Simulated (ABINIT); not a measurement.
Optical-spectrum calculation of Ga (part 2 of 2)

Continued. System: Ga (I4/mmm, 1 atom in the cell). Method: Kohn-Sham DFT of a periodic cell, LDA, PseudoDojo NC SR LDA v0.4.1 standard, no spin polarisation (ABINIT 10.8.3); cutoff 1088.46 eV, 20×20×20 k-mesh, cold smearing of 0.136 eV. The structure derives from a Materials Project entry.

Geometry of the input (Å; fractional positions):
```
-1.3844  1.3844  2.3112
1.3844  -1.3844  2.3112
1.3844  1.3844  -2.3112
Ga 0.0000  0.0000  0.0000
```

**Log, continued**
```
--- !ResultsGS
iteration_state: {dtset: 1, }
comment   : Summary of ground state results
lattice_vectors:
- [ -2.6161344,   2.6161344,   4.3675801, ]
- [  2.6161344,  -2.6161344,   4.3675801, ]
- [  2.6161344,   2.6161344,  -4.3675801, ]
lattice_lengths: [   5.72399,    5.72399,    5.72399, ]
lattice_angles: [125.607, 125.607,  80.536, ] # degrees, (23, 13, 12)
lattice_volume:   1.1956966E+02
convergence: {deltae:  1.165E-12, res2:  1.402E-13, residm:  3.265E-04, diffor: null, }
etotal    :  -7.63625851E+01
entropy   :   0.00000000E+00
fermie    :   2.14432980E-01
cartesian_stress_tensor: # hartree/bohr^3
- [  5.61231579E-05,   0.00000000E+00,   0.00000000E+00, ]
- [  0.00000000E+00,   5.61231579E-05,   0.00000000E+00, ]
- [  0.00000000E+00,   0.00000000E+00,   8.73061820E-05, ]
pressure_GPa:  -1.9570E+00
xred      :
- [  0.0000E+00,   0.0000E+00,   0.0000E+00, Ga]
cartesian_forces: # hartree/bohr
- [  0.00000000E+00,   0.00000000E+00,   0.00000000E+00, ]
force_length_stats: {min:   0.00000000E+00, max:   0.00000000E+00, mean:   0.00000000E+00, }
...

 Integrated electronic density in atomic spheres:
 ------------------------------------------------
 Atom  Sphere_radius  Integrated_density
    1        2.00000         10.81246353
================================================================================

 ----iterations are completed or convergence reached----

 Mean square residual over all n,k,spin=   50.783E-08; max=  32.648E-05
 reduced coordinates (array xred) for    1 atoms
       0.000000000000      0.000000000000      0.000000000000
 rms dE/dt=  5.1528E-30; max dE/dt=  0.0000E+00; dE/dt below (all hartree)
    1       0.000000000000     -0.000000000000     -0.000000000000

 cartesian coordinates (angstrom) at end:
    1      0.00000000000000     0.00000000000000     0.00000000000000

 cartesian forces (hartree/bohr) at end:
    1      0.00000000000000     0.00000000000000     0.00000000000000
 frms,max,avg= 0.0000000E+00 0.0000000E+00   0.000E+00  0.000E+00  0.000E+00 h/b

 cartesian forces (eV/Angstrom) at end:
    1      0.00000000000000     0.00000000000000     0.00000000000000
 frms,max,avg= 0.0000000E+00 0.0000000E+00   0.000E+00  0.000E+00  0.000E+00 e/A
 length scales=  5.723991119886  5.723991119886  5.723991119886 bohr
              =  3.029005654000  3.029005654000  3.029005654000 angstroms
 Fermi (or HOMO) energy (hartree) =   0.21443   Average Vxc (hartree)=  -0.43054
 Eigenvalues (hartree) for nkpt= 641  k points:
 kpt#   1, nband= 11, wtk=  0.00013, kpt=  0.0000  0.0000  0.0000 (reduced coord)
  -0.34189   -0.33545   -0.33425   -0.33425   -0.32866   -0.20907    0.67343    0.68686
   0.68686    0.81054    0.83352
      occupation numbers for kpt#   1
   2.00000    2.00000    2.00000    2.00000    2.00000    2.00000    0.00000    0.00000
   0.00000    0.00000    0.00000
 prteigrs : prtvol=0 or 1, do not print more k-points.

--- !EnergyTerms
iteration_state     : {dtset: 1, }
comment             : Components of total free energy in Hartree
kinetic             :  6.25090768392511E+01
hartree             :  1.91793444031994E+01
xc                  : -2.05673734292715E+01
Ewald energy        : -4.94934242503328E+01
psp_core            :  2.67283368279086E+00
local_psp           : -5.26481227469967E+01
non_local_psp       : -3.80149176219729E+01
internal            : -7.63625831233326E+01
'-kT*entropy'       : -1.99505369096755E-06
total_energy        : -7.63625851183862E+01
total_energy_eV     : -2.07793179839801E+03
band_energy         : -3.20313959970127E+00
...

 Cartesian components of stress tensor (hartree/bohr^3)
  sigma(1 1)=  5.61231579E-05  sigma(3 2)=  0.00000000E+00
  sigma(2 2)=  5.61231579E-05  sigma(3 1)=  0.00000000E+00
  sigma(3 3)=  8.73061820E-05  sigma(2 1)=  0.00000000E+00

-Cartesian components of stress tensor (GPa)         [Pressure= -1.9570E+00 GPa]
- sigma(1 1)=  1.65120031E+00  sigma(3 2)=  0.00000000E+00
- sigma(2 2)=  1.65120031E+00  sigma(3 1)=  0.00000000E+00
- sigma(3 3)=  2.56863656E+00  sigma(2 1)=  0.00000000E+00

================================================================================
== DATASET  2 ==================================================================

--- !DatasetInfo
iteration_state: {dtset: 2, }
dimensions: {natom: 1, nkpt: 641, mband: 16, nsppol: 1, nspinor: 1, nspden: 1, mpw: 1484, }
cutoff_energies: {ecut:  40.0, pawecutdg:  -1.0, }
electrons: {nelect:   1.30000000E+01, charge:   0.00000000E+00, occopt:   4.00000000E+00, tsmear:   4.99790782E-03, }
meta: {optdriver: 0, ionmov: 0, optcell: 0, iscf: -3, paral_kgb: 0, }
...

 mkfilename : getden/=0, take file _DEN from output of DATASET   1.

 Exchange-correlation functional for the present dataset will be:
  LDA: Perdew-Wang 92 LSD fit to Ceperley-Alder data - ixc=7
  J.P.Perdew and Y.Wang, PRB 45, 13244 (1992)

 Real(R)+Recip(G) space primitive vectors, cartesian coordinates (Bohr,Bohr^-1):
 R(1)= -2.6161344  2.6161344  4.3675801  G(1)=  0.0000000  0.1911217  0.1144799
 R(2)=  2.6161344 -2.6161344  4.3675801  G(2)=  0.1911217  0.0000000  0.1144799
 R(3)=  2.6161344  2.6161344 -4.3675801  G(3)=  0.1911217  0.1911217  0.0000000
 Unit cell volume ucvol=  1.1956966E+02 bohr^3
 Angles (23,13,12)=  1.25606528E+02  1.25606528E+02  8.05358051E+01 degrees

 getcut: wavevector=  0.0000  0.0000  0.0000  ngfft=  36  36  36
         ecut(hartree)=     40.000   => boxcut(ratio)=   2.21111

 getcut : COMMENT -
  Note that boxcut > 2.2 ; recall that boxcut=Gcut(box)/Gcut(sphere) = 2
  is sufficient for exact treatment of convolution.
  Such a large boxcut is a waste : you could raise ecut
  e.g. ecut=   48.890045 Hartrees makes boxcut=2

--------------------------------------------------------------------------------

================================================================================

--- !BeginCycle
iteration_state: {dtset: 2, }
solver: {iscf: -3, nstep: 120, nline: 4, wfoptalg: 0, }
tolerances: {tolwfr: 1.00E-12, }
...

     iter   Etot(hartree)      deltaE(h)  residm     vres2
 Non-SCF case, kpt    1 (  0.00000  0.00000  0.00000), residuals and eigenvalues=
  2.54E-13  9.49E-13  2.77E-13  3.05E-13  2.00E-13  3.73E-13  7.83E-13  4.17E-13
  4.74E-13  8.95E-13  7.43E-13  3.35E-13  7.21E-12  3.66E-13  2.94E-11  1.29E-11
 -3.4189E-01 -3.3545E-01 -3.3425E-01 -3.3425E-01 -3.2866E-01 -2.0907E-01
  6.7343E-01  6.8686E-01  6.8686E-01  8.1039E-01  8.3348E-01  8.4657E-01
  8.4657E-01  8.8994E-01  8.9992E-01  9.9959E-01
 prteigrs : prtvol=0 or 1, do not print more k-points.

--- !ResultsGS
iteration_state: {dtset: 2, }
comment   : Summary of ground state results
lattice_vectors:
- [ -2.6161344,   2.6161344,   4.3675801, ]
- [  2.6161344,  -2.6161344,   4.3675801, ]
- [  2.6161344,   2.6161344,  -4.3675801, ]
lattice_lengths: [   5.72399,    5.72399,    5.72399, ]
lattice_angles: [125.607, 125.607,  80.536, ] # degrees, (23, 13, 12)
lattice_volume:   1.1956966E+02
convergence: {deltae:  0.000E+00, res2:  0.000E+00, residm:  9.997E-13, diffor:  0.000E+00, }
etotal    :  -7.63625851E+01
entropy   :   0.00000000E+00
fermie    :   2.14432973E-01
cartesian_stress_tensor: null
pressure_GPa: null
xred      :
- [  0.0000E+00,   0.0000E+00,   0.0000E+00, Ga]
cartesian_forces: null
force_length_stats: {min: null, max: null, mean: null, }
...

 Integrated electronic density in atomic spheres:
 ------------------------------------------------
 Atom  Sphere_radius  Integrated_density
    1        2.00000         10.81246354
================================================================================

 ----iterations are completed or convergence reached----

 Mean square residual over all n,k,spin=   48.558E-14; max=  99.973E-14
 reduced coordinates (array xred) for    1 atoms
       0.000000000000      0.000000000000      0.000000000000

 cartesian coordinates (angstrom) at end:
    1      0.00000000000000     0.00000000000000     0.00000000000000
 length scales=  5.723991119886  5.723991119886  5.723991119886 bohr
              =  3.029005654000  3.029005654000  3.029005654000 angstroms
 Eigenvalues (hartree) for nkpt= 641  k points:
 kpt#   1, nband= 16, wtk=  0.00013, kpt=  0.0000  0.0000  0.0000 (reduced coord)
  -0.34189   -0.33545   -0.33425   -0.33425   -0.32866   -0.20907    0.67343    0.68686
   0.68686    0.81039    0.83348    0.84657    0.84657    0.88994    0.89992    0.99959
      occupation numbers for kpt#   1
   2.00000    2.00000    2.00000    2.00000    2.00000    2.00000    0.00000    0.00000
   0.00000    0.00000    0.00000    0.00000    0.00000    0.00000    0.00000    0.00000
 prteigrs : prtvol=0 or 1, do not print more k-points.

--- !EnergyTerms
iteration_state     : {dtset: 2, }
comment             : Components of total free energy in Hartree
kinetic             :  6.25090767827884E+01
hartree             :  1.91793444031994E+01
xc                  : -2.05673734292715E+01
Ewald energy        : -4.94934242503328E+01
psp_core            :  2.67283368279086E+00
local_psp           : -5.26481227469967E+01
non_local_psp       : -3.80149175673911E+01
internal            : -7.63625831252134E+01
'-kT*entropy'       : -1.99505400051498E-06
total_energy        : -7.63625851202674E+01
...

--- !EnergyTermsDC
iteration_state     : {dtset: 2, }
comment             : '"Double-counting" decomposition of free energy'
band_energy         : -3.20313963473844E+00
Ewald energy        : -4.94934242503328E+01
psp_core            :  2.67283368279086E+00
xc_dc               : -2.63388529210540E+01
internal            : -7.63625831233344E+01
'-kT*entropy'       : -1.99505400051498E-06
total_energy_dc     : -7.63625851183884E+01
...

================================================================================
== DATASET  3 ==================================================================

--- !DatasetInfo
iteration_state: {dtset: 3, }
dimensions: {natom: 1, nkpt: 641, mband: 12, nsppol: 1, nspinor: 1, nspden: 1, mpw: 1484, }
cutoff_energies: {ecut:  40.0, pawecutdg:  -1.0, }
electrons: {nelect:   1.30000000E+01, charge:   0.00000000E+00, occopt:   4.00000000E+00, tsmear:   4.99790782E-03, }
meta: {optdriver: 8, wfk_task: 7, }
...

 mkfilename : getwfk/=0, take file _WFK from output of DATASET   2.

 Exchange-correlation functional for the present dataset will be:
  LDA: Perdew-Wang 92 LSD fit to Ceperley-Alder data - ixc=7
  J.P.Perdew and Y.Wang, PRB 45, 13244 (1992)

--------------------------------------------------------------------------------

 Computation of velocity matrix elements (DDK)

 Parameters extracted from the Abinit header:
    ecut:     40.0
    nkpt:    8000
    mband:   16
    nsppol:  1
    nspinor: 1
    useylm:  0
    inclvkb: 2
    bmin: 1, bmax: 16
    Computing diagonal and off-diagonal matrix elements
    Between band index bmin: 1, bmax: 16

== END DATASET(S) ==============================================================
================================================================================

 -outvars: echo values of variables after computation  --------
            acell      5.7239911199E+00  5.7239911199E+00  5.7239911199E+00 Bohr
           etotal1    -7.6362585118E+01
           etotal2    -7.6362585118E+01
           etotal3     0.0000000000E+00
            fcart1     0.0000000000E+00  0.0000000000E+00  0.0000000000E+00
            fcart3     0.0000000000E+00  0.0000000000E+00  0.0000000000E+00
            rprim     -4.5704725500E-01  4.5704725500E-01  7.6303054550E-01
                       4.5704725500E-01 -4.5704725500E-01  7.6303054550E-01
                       4.5704725500E-01  4.5704725500E-01 -7.6303054550E-01
           strten1     5.6123157863E-05  5.6123157863E-05  8.7306182037E-05
                       0.0000000000E+00  0.0000000000E+00  0.0000000000E+00
           strten3     0.0000000000E+00  0.0000000000E+00  0.0000000000E+00
                       0.0000000000E+00  0.0000000000E+00  0.0000000000E+00
 Calculation completed.
```

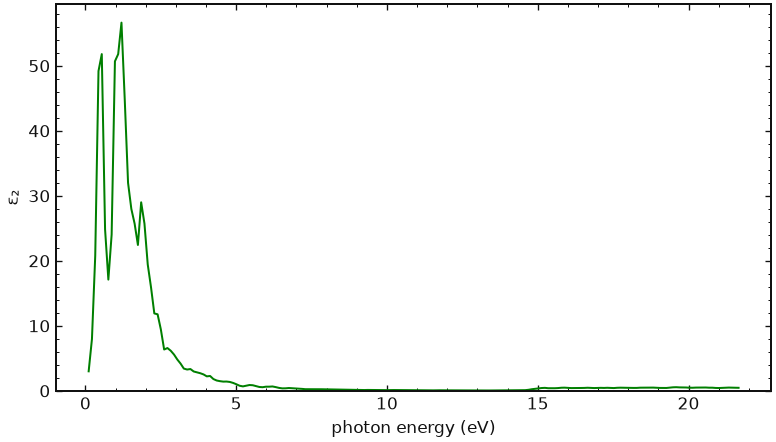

**Figure 1.** Imaginary part of the dielectric function (first component that the program prints). The highest peak, 56.6, lies at 1.20 eV.

The ABINIT run behind this took 3.5 min on 4 MPI ranks of AMD EPYC 7R43 (Zen 3). The host was shared, so the time is rough.
